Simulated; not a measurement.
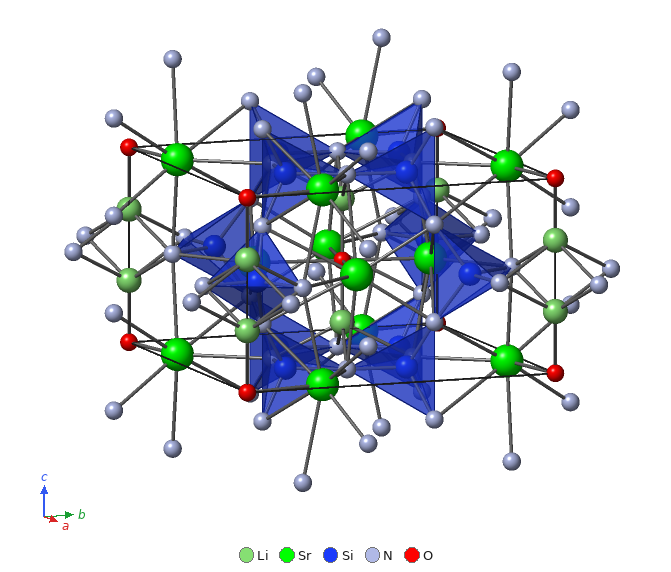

An orthographic polyhedral view of the structure, slightly off an axis. The parallelepiped is the conventional unit cell. A few atoms beyond the faces are included.

Cell dimensions are a = 9.37 Å, b = 9.37 Å, c = 5.61 Å, α = 90.00°, β = 90.00°, γ = 90.00°.

The composition is Sr₄Li₂Si₄N₈O.

**What does the coordination shell of O look like?**

Four Sr and two Li in a distorted octahedral arrangement (about 2.5 Å to Sr, 1.8 Å to Li).

**Give the coordination environment of Si.**

Each Si has four N in a tetrahedral arrangement at about 1.7 Å.

**Does the bonding give isolated units, chains, sheets or a framework?**

The bonds build a three-dimensional framework.

**What are the polyhedra, and do they share corners, edges or faces?**

The polyhedra are SiN4 tetrahedra; they share corners.

Starting structure: a structure listed in the Materials Project. Earlier steps of the study may have refined or changed the cell and positions. It went into a calculation with the program.

The run behind this (38 atoms in its input) needed 2.5 min of wall time on one thread of Arm Neoverse V2. Command: `dft run input.yaml --threads 1 --pin off --max-ram 2560MiB --backend cpu --events-out ev --progress --plain --runs-dir out`. The host was shared with other jobs. The program was a development build.
